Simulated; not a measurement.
# Calculations on CuO

### Relaxation

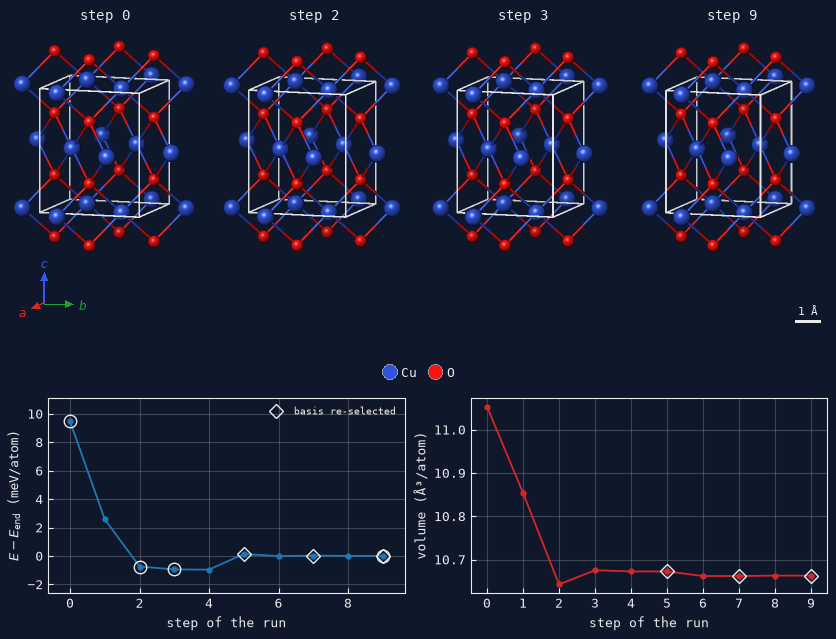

Frames of a relaxation of crystalline CuO (set up in Cccm), marked on the history of the run. Style: ball-and-stick. Shown: the conventional cell (2 times the calculation's cell), slightly off an axis. Lengths and directions refer to the drawn axes.

These are results of DFT PBEsol, scalar-relativistic, plane waves, PAW, not measurements.

Input file:
```yaml
crystal:
  lattice:
    - [1.990968, -2.15355, 0.0]
    - [1.990968, 2.15355, 0.0]
    - [0.0, 0.0, 5.155928]
  atoms:
    - { symbol: Cu, position: [0.0, 0.5, 0.0] }
    - { symbol: Cu, position: [0.5, 0.0, 0.5] }
    - { symbol: O, position: [0.5, 0.5, 0.25] }
    - { symbol: O, position: [0.5, 0.5, 0.75] }
basis:
  ecutwfc: 420
kpoints:
  mp_grid: { grid: [14, 14, 8] }
hamiltonian:
  xc: pbesol
scf:
  occupations: { method: gaussian, width: 0.1 }
output:
  forces: true
  stress: true
  eigenvalues: true
relax:
  adjacent_minimum: "off"
  f_tol: 0.005
  max_steps: 80
  cell: { stress_tol: 0.05 }
```

Launched with:
```bash
dft run input.yaml --threads 1 --pin off --max-ram 2560MiB --backend cpu --events-out ev --progress --plain --runs-dir out
```

Describe the path.

The energy falls by 9.5 meV per atom in 6 accepted moves (9 points after the start). All forces vanish by symmetry, so only the cell relaxes. Pressure: −6.05 GPa at the start and 0.00 GPa at the end. At 3 points the geometry stayed and the basis and grid were re-selected for the new cell (energy shift of 1.1 meV per atom at most each time). The atoms keep their places relative to the cell (all moves are under 0.005 Å). The drawn cell changes as follows: a 3.982 → 4.085 Å (+2.6 %), b 4.307 → 4.101 Å (−4.8 %), c 5.156 → 5.092 Å (−1.2 %); the volume changes by −3.5 %. Some distances before and after: Cu1–O3 1.952 → 1.927 Å. Bond angles that change, for instance: Cu1–O4–Cu2 118.7° → 116.0°, Cu1–O4–Cu2 113.1° → 115.7°. The space group, which depends on the tolerance, stays Cccm (No. 66). Energy changes below include the shifts from bases selected anew. From step 0 to 2: volume −3.7 %, energy −10.2 meV per atom. From step 2 to 3: volume +0.3 %, energy −0.2 meV per atom. From step 3 to 9: volume −0.1 %, energy +0.9 meV per atom.

### A change

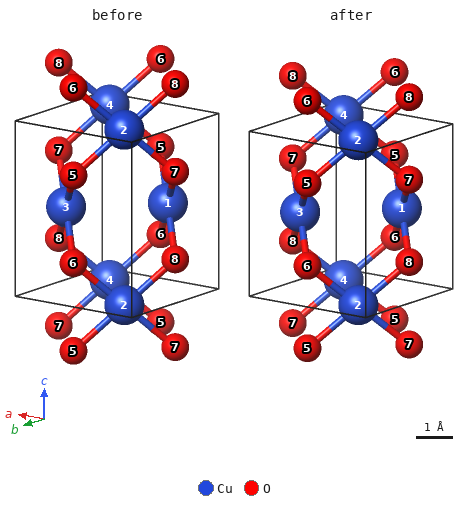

Left: solid CuO (set up in Cccm). Right: the same structure after one change, at the same scale. The picture is a ball-and-stick view of the cell of the calculation, seen from a free direction.

Method: DFT PBEsol, scalar-relativistic, plane waves, PAW. Set-up: plane-wave cutoff 420 eV; k-point mesh 10 × 10 × 8; occupations gaussian; smearing width 0.1 eV; no spin polarisation.

Question: Which change leads from the left to the right?

Answer: Strain along c alone, −6.0 %, is applied. Symmetry leaves the atoms no freedom, so this is a single point.

Question: What does the change do?

Answer: Energy change: +48.8 meV per atom. Pressure: 0.0 GPa before, 15.8 GPa after. The principal stresses (compression positive) are 25.8 GPa along c and 10.8 GPa across it. All forces vanish by symmetry. Near-neighbour distances before and after: Cu–O 1.927 → 1.878 Å. The space group, which depends on the tolerance, stays Cccm (No. 66).

### Series

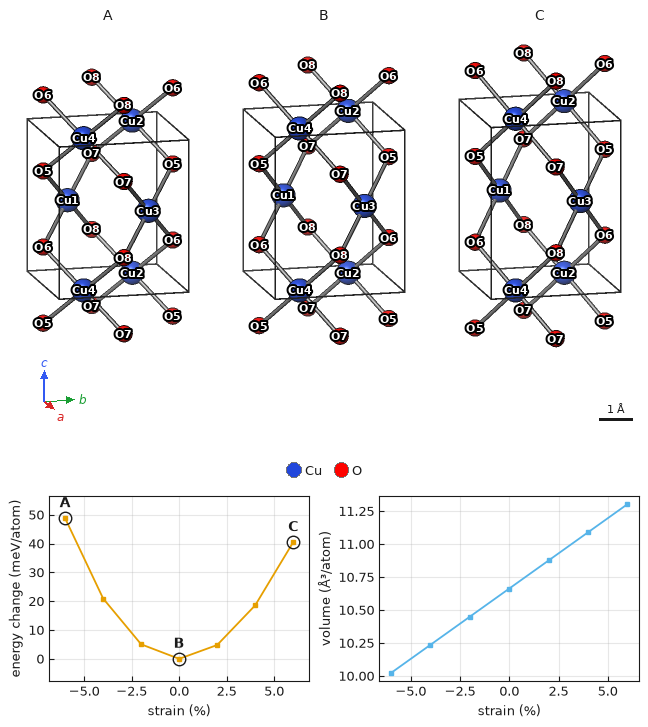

Members of a series of calculations on crystalline CuO (set up in Cccm), marked on the first curve. Style: ball-and-stick. Shown: the cell of the calculation, slightly off an axis.

Level of theory: DFT PBEsol, scalar-relativistic, plane waves, PAW. Set-up: plane-wave cutoff 420 eV; k-point mesh 10 × 10 × 8; occupations gaussian; smearing width 0.1 eV; no spin polarisation.

> Which kind of strain is it, and how does the structure respond?

Strain along c alone, the other axes held, atoms relaxed. A (strain −6.0 %): energy change 48.8 meV/atom, volume 10.02 Å³ per atom. B (strain 0.0 %): energy change 0.0 meV/atom, volume 10.66 Å³ per atom. C (strain 6.0 %): energy change 40.5 meV/atom, volume 11.30 Å³ per atom. The rest compares A with C. The drawn cell changes as follows: a unchanged at 4.085 Å, b unchanged at 4.101 Å, c 4.787 → 5.398 Å (+12.8 %); the volume changes by +12.8 %. Some distances before and after: Cu–O 1.878 → 1.979 Å.

Wall times, where recorded: PBEsol single point (7 runs, 8 atoms), 32 to 53 s each; PBEsol cell relaxation (4 atoms), 2.5 min. They ran on one thread of Intel Xeon Platinum 8375C (Ice Lake). The times give a sense of scale, and aren't a controlled comparison. The hosts were shared, so the times are rough. The program was a development build.
